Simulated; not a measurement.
**What a change does: single-point calculation on NiSi**

System: NiSi (Pmn2₁, 8 atoms in the cell).
Method of run A: DFT PBE, scalar-relativistic, plane waves, PAW, no spin polarisation.

The structure derives from an entry of the Crystallography Open Database. Text and figures count atoms from 1; the logs count them from 0 in places.

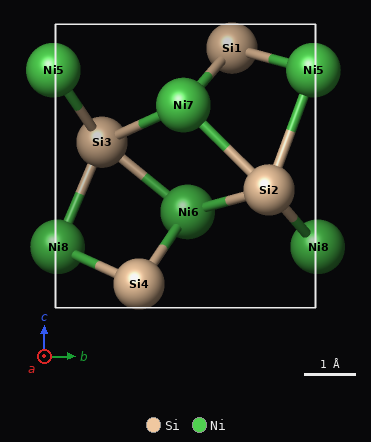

The input geometry (ball-and-stick view of the cell of the calculation, set on other vectors, along the a axis; atoms are numbered from 1 in the order of the input). An atom can appear more than once, as a periodic image.

**Input file, run A**
```yaml
crystal:
  lattice:
    - [5.1540864066, 0.0, 0.0]
    - [0.0, 3.3754900003, 0.0]
    - [0.0, 0.0, 5.619713966]
  atoms:
    - { symbol: Si, position: [0.3212470392, 0.75, 0.084078131] }
    - { symbol: Si, position: [0.1787529608, 0.25, 0.584078131] }
    - { symbol: Si, position: [0.8212470392, 0.75, 0.415921869] }
    - { symbol: Si, position: [0.6787529608, 0.25, 0.915921869] }
    - { symbol: Ni, position: [0.0082175761, 0.25, 0.1617951835] }
    - { symbol: Ni, position: [0.4917824239, 0.75, 0.6617951835] }
    - { symbol: Ni, position: [0.5082175761, 0.25, 0.2848213165] }
    - { symbol: Ni, position: [0.9917824239, 0.75, 0.7848213165] }
basis:
  ecutwfc: 420
kpoints:
  mp_grid: { grid: [8, 12, 8] }
hamiltonian:
  xc: pbe
scf:
  occupations: { method: gaussian, width: 0.15 }
output:
  forces: true
  stress: true
  eigenvalues: true
  write_density: true
  write_potential: true
  elf: true
  volumetric_format: npy
```

Command:
```bash
dft run input.yaml --threads 2 --pin off --max-ram 5120MiB --backend cpu --events-out ev --progress --plain --runs-dir out
```

Hardware: 2 threads of Arm Neoverse V2, 24 GiB of memory available, shared host.

**Output, shortened to warnings, some set-up lines, iterations and results (run A)**
```
Basis set: ecut = 420 eV, 1913 PW (Γ), exchange–correlation on 72×48×80 points (8 copies of the dense FFT grid, shifted against one another)
Symmetry: 4 space group operations
k-points: 175 of 768 (time reversal used)
Initial density: superposition of atomic densities (neutral atoms: chi_scale 0, normalization atom), corrected by the library's trained network
[...]
SCF iter   1: F=—  HF=-25905.823488 eV  |F-HF|=—  |Δ(HF+E_count)|=         —  Δρ=4.09e-3  dr2=6.81e-3  ethr=1.77e-3  ⟨swp⟩=7.1  Hψ=35882  notcnv=0
SCF iter   2: F=—  HF=-25905.823445 eV  |F-HF|=—  |Δ(HF+E_count)|=   4.30e-5  Δρ=2.12e-3  dr2=2.03e-3  ethr=7.74e-6  ⟨swp⟩=2.0  Hψ=16120  notcnv=0
SCF iter   3: F=—  HF=-25905.823554 eV  |F-HF|=—  |Δ(HF+E_count)|=   1.09e-4  Δρ=8.73e-4  dr2=4.59e-4  ethr=2.31e-6  ⟨swp⟩=2.1  Hψ=12422  notcnv=0
SCF iter   4: F=—  HF=-25905.823495 eV  |F-HF|=—  |Δ(HF+E_count)|=   5.92e-5  Δρ=2.39e-4  dr2=4.65e-5  ethr=5.22e-7  ⟨swp⟩=2.1  Hψ=11599  notcnv=0
SCF iter   5: F=—  HF=-25905.823488 eV  |F-HF|=—  |Δ(HF+E_count)|=   6.98e-6  Δρ=5.91e-5  dr2=3.49e-6  ethr=5.29e-8  ⟨swp⟩=2.3  Hψ=13694  notcnv=0
SCF iter   6: F=—  HF=-25905.823487 eV  |F-HF|=—  |Δ(HF+E_count)|=   5.88e-7  Δρ=2.66e-5  dr2=5.05e-7  ethr=3.96e-9  ⟨swp⟩=2.0  Hψ=13361  notcnv=0
SCF iter   7: F=—  HF=-25905.823487 eV  |F-HF|=—  |Δ(HF+E_count)|=   6.17e-9  Δρ=1.15e-5  dr2=1.03e-7  ethr=1.14e-10  ⟨swp⟩=12.4  Hψ=64213  notcnv=0
SCF iter   8: F=-25905.823487 eV  HF=-25905.823487 eV  |F-HF|=1.62e-8  |Δ(HF+E_count)|=   9.20e-9  Δρ=4.31e-6  dr2=1.35e-8  ethr=1.14e-10  ⟨swp⟩=7.0  Hψ=56208  notcnv=0
SCF 1 converged in 8 iterations: F = -25905.823487 eV  dr2 = 1.35e-8
SCF converged after 8 iterations
Free energy (F): -25905.823487 eV
Harris-Foulkes:  -25905.823487 eV  (|F-HF|=1.62e-8)
Internal energy: -25905.802113 eV  (E = F + TS)
E sigma→0 (E₀):  -25905.812800 eV
Entropy (-TS):   -0.021375 eV (-2.672 meV/atom)
Fermi energy:    14.555913 eV
--- Per-component energies (eV) ---
  E_band       = -1317.542961
  E_kinetic    = 1310.142955
  E_local      = -17915.039738  (includes V_loc(G=0)·N_el)
  E_nonlocal   = 2637.015262
  E_hartree    = 7698.770853
  E_xc         = -569.102672
  E_vxc        = -636.834737  (∫ρ·V_xc dr)
  E_paw        = -8568.825046  (= ΣΔE_a)
  E_vpaw       = -2110.386738  (= ΣTr[D̂ρ^β])
  E_aug_tail   = 0.002127  (compensation charges beyond the density's cutoff)
  E_ewald      = -10498.765854
  E_smearing   = -0.021375  (= −TS)
  E_closure    = 0.000000  (closes the sum)
  Σ components = -25905.823487   (vs F -25905.823487, Δ=0.00e0)
--- Forces (eV/Å), atoms counted from 1 ---
  atom   1  Si    -0.50182227     0.00000000    -0.94030558
  atom   2  Si     0.50182227    -0.00000000    -0.94030558
  atom   3  Si     0.43482458     0.00000000    -1.35835655
  atom   4  Si    -0.43482458     0.00000000    -1.35835655
  atom   5  Ni     0.27422025     0.00000000     1.01708315
  atom   6  Ni    -0.27422025     0.00000000     1.01708315
  atom   7  Ni    -0.07176769    -0.00000000     1.28155677
  atom   8  Ni     0.07176769    -0.00000000     1.28155677
  max |Σ_I F_I| component: 4.44e-5 eV/Å
--- Stress (GPa, compression-positive) ---
        2.034279      -0.000000       0.000000
       -0.000000       1.345604      -0.000000
        0.000000      -0.000000       1.893874
  P = ⅓ Tr σ = 1.7579 GPa (17.579 kbar)
```

The input of run B differs as follows (lines with − go, lines with + come):
```diff
-    - { symbol: Ni, position: [0.0082175761, 0.25, 0.1617951835] }
-    - { symbol: Ni, position: [0.4917824239, 0.75, 0.6617951835] }
-    - { symbol: Ni, position: [0.5082175761, 0.25, 0.2848213165] }
-    - { symbol: Ni, position: [0.9917824239, 0.75, 0.7848213165] }
+    - { symbol: Ni, position: [0.0082175761, 0.25, 0.2285245584] }
+    - { symbol: Ni, position: [0.4917824239, 0.75, 0.7285245584] }
+    - { symbol: Ni, position: [0.5082175761, 0.25, 0.3515506914] }
+    - { symbol: Ni, position: [0.9917824239, 0.75, 0.8515506914] }
```

What does this change do to the results?

With the same functional and potentials, run B lies 54.5 meV per atom higher. The pressure goes from 1.76 to 3.95 GPa. The largest force goes from 1.426 to 2.320 eV/Å. The number of SCF iterations is the same.

**Output, shortened to warnings, some set-up lines, iterations and results (run B)**
```
Basis set: ecut = 420 eV, 1913 PW (Γ), exchange–correlation on 72×48×80 points (8 copies of the dense FFT grid, shifted against one another)
Symmetry: 4 space group operations
k-points: 175 of 768 (time reversal used)
Initial density: superposition of atomic densities (neutral atoms: chi_scale 0, normalization atom), corrected by the library's trained network
[...]
SCF iter   1: F=—  HF=-25905.388279 eV  |F-HF|=—  |Δ(HF+E_count)|=         —  Δρ=4.81e-3  dr2=1.15e-2  ethr=1.77e-3  ⟨swp⟩=7.1  Hψ=35934  notcnv=0
SCF iter   2: F=—  HF=-25905.387779 eV  |F-HF|=—  |Δ(HF+E_count)|=   5.00e-4  Δρ=2.29e-3  dr2=2.76e-3  ethr=1.31e-5  ⟨swp⟩=2.0  Hψ=14741  notcnv=0
SCF iter   3: F=—  HF=-25905.387790 eV  |F-HF|=—  |Δ(HF+E_count)|=   1.06e-5  Δρ=8.68e-4  dr2=5.03e-4  ethr=3.14e-6  ⟨swp⟩=2.4  Hψ=12906  notcnv=0
SCF iter   4: F=—  HF=-25905.387736 eV  |F-HF|=—  |Δ(HF+E_count)|=   5.42e-5  Δρ=2.26e-4  dr2=5.11e-5  ethr=5.72e-7  ⟨swp⟩=2.3  Hψ=11921  notcnv=0
SCF iter   5: F=—  HF=-25905.387750 eV  |F-HF|=—  |Δ(HF+E_count)|=   1.45e-5  Δρ=7.70e-5  dr2=5.13e-6  ethr=5.80e-8  ⟨swp⟩=2.3  Hψ=13596  notcnv=0
SCF iter   6: F=—  HF=-25905.387749 eV  |F-HF|=—  |Δ(HF+E_count)|=   7.69e-7  Δρ=3.69e-5  dr2=9.33e-7  ethr=5.83e-9  ⟨swp⟩=2.0  Hψ=13247  notcnv=0
SCF iter   7: F=—  HF=-25905.387749 eV  |F-HF|=—  |Δ(HF+E_count)|=   1.04e-8  Δρ=1.06e-5  dr2=1.09e-7  ethr=1.06e-9  ⟨swp⟩=1.7  Hψ=11817  notcnv=0
SCF iter   8: F=-25905.387749 eV  HF=-25905.387749 eV  |F-HF|=9.48e-9  |Δ(HF+E_count)|=   1.22e-8  Δρ=2.90e-6  dr2=8.32e-9  ethr=1.14e-10  ⟨swp⟩=11.8  Hψ=62426  notcnv=0
SCF 1 converged in 8 iterations: F = -25905.387749 eV  dr2 = 8.32e-9
SCF converged after 8 iterations
Free energy (F): -25905.387749 eV
Harris-Foulkes:  -25905.387749 eV  (|F-HF|=9.48e-9)
Internal energy: -25905.366567 eV  (E = F + TS)
E sigma→0 (E₀):  -25905.377158 eV
Entropy (-TS):   -0.021183 eV (-2.648 meV/atom)
Fermi energy:    14.557784 eV
--- Per-component energies (eV) ---
  E_band       = -1319.249405
  E_kinetic    = 1311.656714
  E_local      = -17936.485375  (includes V_loc(G=0)·N_el)
  E_nonlocal   = 2638.027286
  E_hartree    = 7708.051631
  E_xc         = -569.506780
  E_vxc        = -637.339250  (∫ρ·V_xc dr)
  E_paw        = -8569.317383  (= ΣΔE_a)
  E_vpaw       = -2111.223162  (= ΣTr[D̂ρ^β])
  E_aug_tail   = 0.002120  (compensation charges beyond the density's cutoff)
  E_ewald      = -10487.794780
  E_smearing   = -0.021183  (= −TS)
  E_closure    = -0.000000  (closes the sum)
  Σ components = -25905.387749   (vs F -25905.387749, Δ=0.00e0)
--- Forces (eV/Å), atoms counted from 1 ---
  atom   1  Si     0.63301341    -0.00000000     2.23230077
  atom   2  Si    -0.63301341     0.00000000     2.23230077
  atom   3  Si    -0.76762846     0.00000000     1.29156636
  atom   4  Si     0.76762846    -0.00000000     1.29156636
  atom   5  Ni    -0.08348345     0.00000000    -2.07521283
  atom   6  Ni     0.08348345     0.00000000    -2.07521283
  atom   7  Ni     0.52468182    -0.00000000    -1.44863949
  atom   8  Ni    -0.52468182     0.00000000    -1.44863949
  max |Σ_I F_I| component: 2.96e-5 eV/Å
--- Stress (GPa, compression-positive) ---
        4.513890      -0.000000       0.000000
       -0.000000       2.973246      -0.000000
        0.000000      -0.000000       4.366767
  P = ⅓ Tr σ = 3.9513 GPa (39.513 kbar)
```

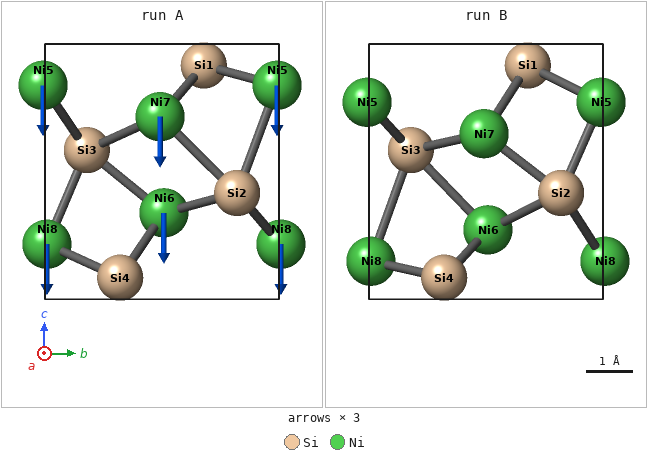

The two input geometries at one scale (ball-and-stick view of the cell of the calculation, set on other vectors, along the a axis). The blue arrows on the first give the shifts of the atoms relative to the cell, magnified 3 times. The largest moves, 0.38 Å, are those of Ni5, Ni6, Ni7 and Ni8. Si stays in place. The lattice vectors keep their values. Among the contacts that change: Si3–Ni8 2.252 → 2.601 Å, Si1–Ni6 2.531 → 2.183 Å, Si3–Ni6 2.189 → 2.443 Å, Si1–Ni8 2.390 → 2.143 Å.

**The two runs side by side**

| quantity | run A | run B |
| --- | --- | --- |
| outcome | converged | converged |
| free energy per atom (eV) | −3238.2279 | −3238.1735 |
| energy per atom, smearing taken to zero (eV) | −3238.2266 | −3238.1721 |
| gap on the mesh (eV) | 0.00 | 0.00 |
| pressure (GPa) | 1.76 | 3.95 |
| largest force (eV/Å) | 1.426 | 2.320 |
| SCF iterations | 8 | 8 |
| irreducible k-points | 175 | 175 |
| plane waves at Γ | 1913 | 1913 |
| wall time (shared host) | 60 s | 53 s |

For both runs: The run has no spin polarisation, so a magnetic state may lie lower.
